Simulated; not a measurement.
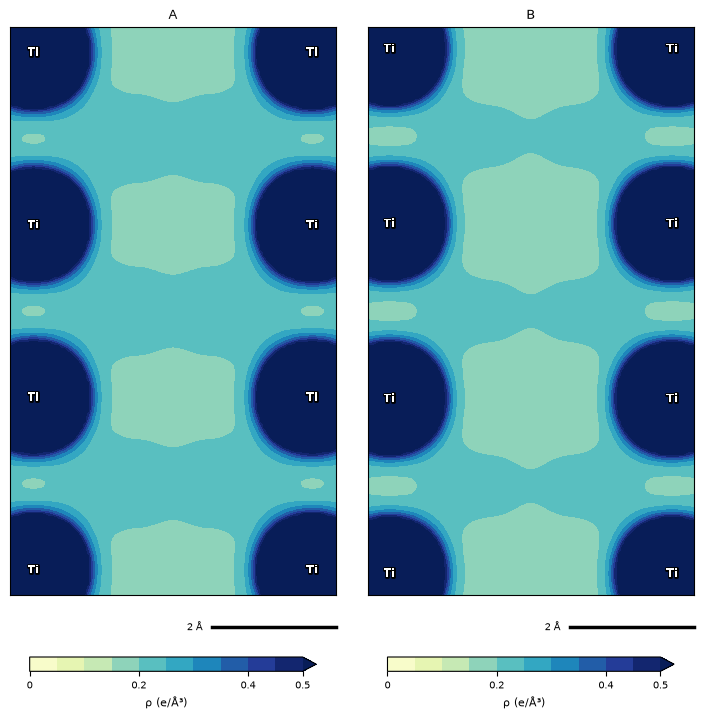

Ti. The valence charge density (pseudo) of two cells that differ in size, on the (100) plane of each (indices in the axes of the calculation cell), at one length scale and on one colour scale: B has 17.0 Å³ an atom and A 16.3.

Method: Kohn-Sham DFT of a periodic cell, r2SCAN, built-in PAW.

The density is the valence pseudo-density of a PAW calculation; it isn't the true density close to the nuclei.

The larger cell:

```
Ti
1.0
     4.56737    0.00000    0.00000
    -2.28369    3.95546    0.00000
     0.00000    0.00000    2.82624
Ti
3
Direct
  0.66667 0.33333 0.50000
  0.33333 0.66667 0.50000
  0.00000 0.00000 0.00000
```

The smaller cell: a = 4.506 Å, b = 4.506 Å, c = 2.788 Å, α = 90.00°, β = 90.00°, γ = 120.00°.

### What changes from the larger cell to the smaller?

From the larger cell to the smaller, one Ti–Ti contact goes from 2.83 to 2.79 Å, and the density at its midpoint from 0.18 to 0.2 e/Å³; the pressure goes from −0.1 to 5 GPa.

Cost: of two timed runs behind this (r2SCAN single point; inputs of 3 atoms), the shorter took 3.9 s of wall time and the longer 4 s, on 2 threads of AMD EPYC 7R13 (Zen 3). The hosts were shared with other jobs. The program was a development build.
